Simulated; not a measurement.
Start from this file.

```yaml
crystal:
  lattice:
    - [3.81281, 0.00000, 0.00000]
    - [0.00000, 3.81281, 0.00000]
    - [0.00000, 0.00000, 3.81281]
  atoms:
    - { symbol: Si, position: [0.00000, 0.00000, 0.00000] }
    - { symbol: Si, position: [0.00000, 0.50000, 0.50000] }
    - { symbol: Si, position: [0.50000, 0.00000, 0.50000] }
    - { symbol: Si, position: [0.50000, 0.50000, 0.00000] }
```

> Give a crystallographic description of this input.

The element is silicon. The structure has Fm-3m (No. 225) symmetry and a face-centred cubic lattice. Its structure type: face-centred cubic (Cu type). The cell holds four atoms. About every Si there are twelve Si in a cuboctahedral arrangement at 2.70 Å. The bonds build a three-dimensional framework.

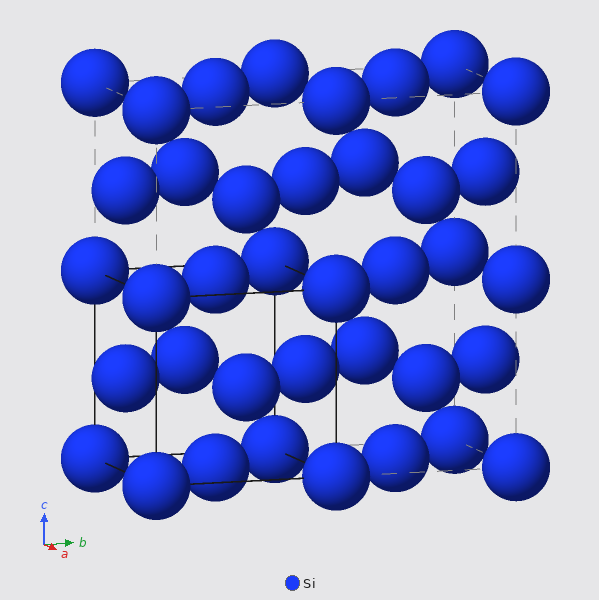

View slightly off an axis, drawn as a spheres-only model. The picture spans 1×2×2 cells, one conventional unit cell being drawn with solid lines.

The cell started as a structure as deposited in the Crystallography Open Database, with elements exchanged, so it need not be a known form of the compound. This is the structure after a relaxation with the program, DFT r2SCAN, scalar-relativistic, plane waves, PAW.

Cost: a run of the r2SCAN cell relaxation behind this took 19 s of wall time on one thread of AMD EPYC 7R43 (Zen 3), with a peak memory of 0.37 GiB. The command was `dft run input.yaml --threads 1 --pin off --max-ram 2560MiB --backend cpu --events-out ev --progress --plain --runs-dir out`. The host was shared, and the program was a development build.
